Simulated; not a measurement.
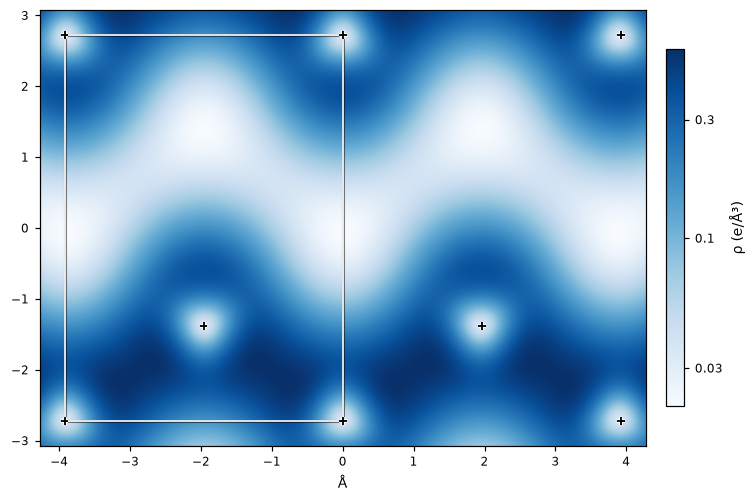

The valence electron density on a plane through atoms (crosses mark nuclei in the plane).

The calculation used DFT, HSE06, plane waves, PAW.

Candidates:
A. Si, a = 3.77 Å, b = 3.93 Å, c = 5.44 Å, α = 90.00°, β = 90.00°, γ = 90.00°. Space group Imma; a cell that goes back to a database of computed crystals (as listed there, or changed since), not necessarily the ambient phase; started from the database structure prototype, which need not be the ambient phase; changed on purpose from its base cell (shear xy strain -3.9%).
B. LiF, a = 3.08 Å, b = 3.08 Å, c = 4.79 Å, α = 90.00°, β = 90.00°, γ = 120.00°. Space group P6₃mc; a cell that goes back to a database of computed crystals (as listed there, or changed since), not necessarily the ambient phase; started from the database structure prototype, which need not be the ambient phase.
C. IrCl3, a = 6.03 Å, b = 10.45 Å, c = 5.94 Å, α = 90.00°, β = 108.73°, γ = 90.00°. Space group C2/m; a cell that goes back to a database of computed crystals (as listed there, or changed since), not necessarily the ambient phase; started from the database structure prototype, which need not be the ambient phase; computed without spin polarisation.

Question: Which system is this?

Answer: Candidate A: Si on the (100) plane of the conventional cell, which holds Si.

Timing: 3 timed runs behind this (HSE06 single point; inputs of 2 to 8 atoms) needed 23 s to 3.6 min of wall time each, on 2 to 4 threads of various Arm Neoverse and Intel Xeon processors. Launch command of the longest: `dft run input.yaml --threads 4 --pin off --max-ram 7372MiB --backend cpu --events-out ev --progress --plain --runs-dir out`. The hosts were shared, so the times are rough. The program was a development build.
